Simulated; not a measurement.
A periodic structure is given below.

```
Ge
1.0
     5.75963    0.00000    0.00000
     0.00000    5.75963    0.00000
     0.00000    0.00000    5.75963
Ge
8
Direct
  0.50000 0.00000 0.50000
  0.25000 0.25000 0.25000
  0.50000 0.50000 0.00000
  0.25000 0.75000 0.75000
  0.00000 0.00000 0.00000
  0.75000 0.25000 0.75000
  0.00000 0.50000 0.50000
  0.75000 0.75000 0.25000
```

What does this file describe?

The element is germanium. Its lattice is face-centred cubic, its space group Fd-3m (No. 227). It belongs to the family called diamond. The cell holds eight atoms. The Ge atoms are each bonded to four Ge in a tetrahedral arrangement at 2.49 Å. The bonds build a three-dimensional framework.

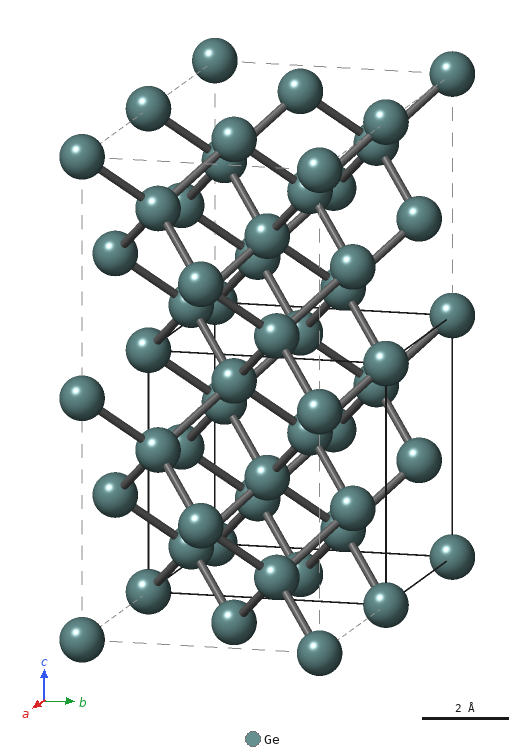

A ball-and-stick rendering, viewed slightly off an axis. The solid frame is a single conventional unit cell within a 2×1×2 block.

Starting structure: a structure listed in the Materials Project. The picture shows the end point of a geometry optimisation with the program, DFT PBE, scalar-relativistic, plane waves, PAW.

Time and hardware: a run of the PBE cell relaxation behind this (2 atoms in its input) took 7.6 s of wall time on one thread of Intel Xeon 6975P-C (Granite Rapids), with a peak memory of 0.43 GiB. The host was shared, and the program was a development build.
